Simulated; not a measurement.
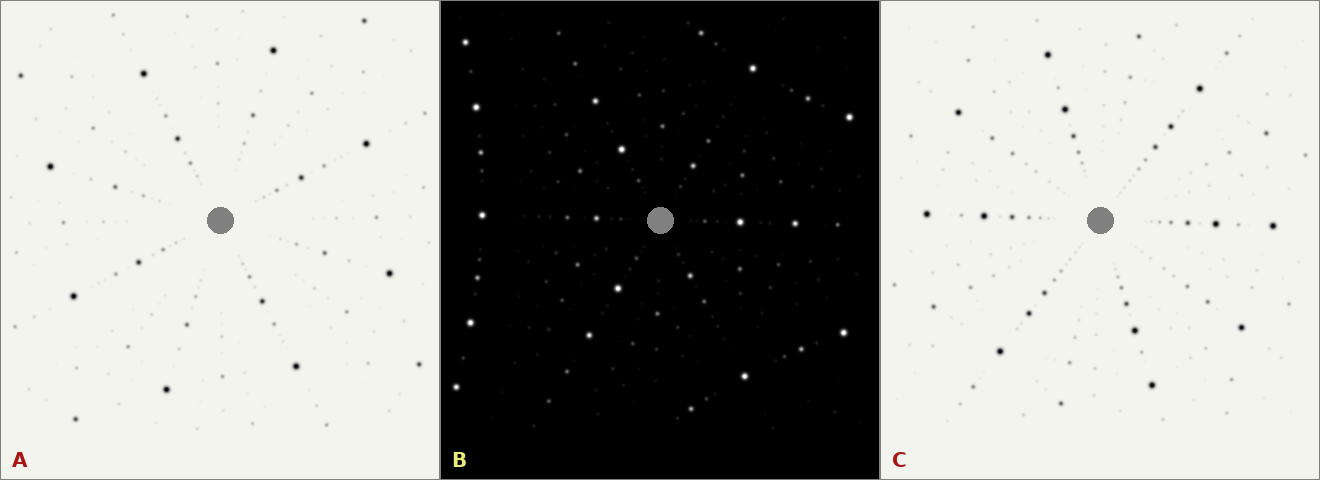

Simulated back-reflection Laue patterns (white X-rays, 0.45 to 2.2 Å, flat plate covering ±45° about the beam, kinematic intensities, seen from the source). Crystal: TiNi, space group Pm-3m (No. 221), a = 3.015 Å. Structure: the input geometry of an electronic-structure calculation (not necessarily at equilibrium).

```
Ni Ti
1.0
     3.01500    0.00000    0.00000
     0.00000    3.01500    0.00000
     0.00000    0.00000    3.01500
Ni Ti
1 1
Cartesian
  0.0000 0.0000 0.0000
  1.5075 1.5075 1.5075
```

The directions [001], [110], [111] point towards the source, in some order. Which is which?

A: [001], symmetry 4mm (a fourfold axis with mirror lines). B: [111], symmetry 3m (a threefold axis with three mirror lines). C: [110], symmetry 2mm (a twofold axis with two mirror lines). The Laue class is m-3m.

Time and hardware: the run behind this (4 atoms in its input) needed 8.5 s of wall time on 2 threads (processor not recorded). The program was a development build.
